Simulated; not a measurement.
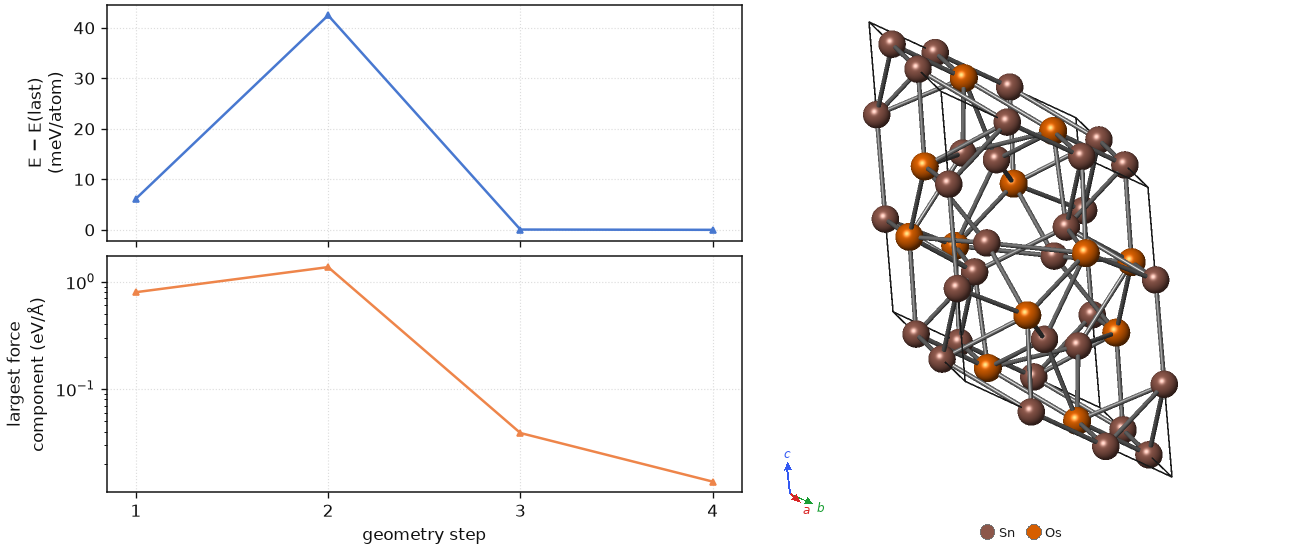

Beside the plot: the structure at the start.

History of a geometry optimisation. Sn7Os3 (Im-3m, 20 atoms in the cell); DFT, PBE, plane-wave PAW, default files, scalar-relativistic; cutoff 420 eV, 5×5×5 k-mesh, Fermi–Dirac smearing of 0.05 eV. Only the atoms move.

The optimisation met its thresholds at geometry 4, counting the start as the first. The energy fell by about 6.2 meV/atom from the first step to the last. Step 2 went uphill and was rejected by the line search. The largest force component goes from about 0.8 eV/Å at the start to 0.014 eV/Å at the end, with a peak of 1.4 eV/Å at step 2.

Run time: the run behind this (20 atoms in its input) took 1.8 min of wall time on one thread of Intel Xeon Platinum 8488C (Sapphire Rapids). The host was shared with other jobs. The program was a development build.
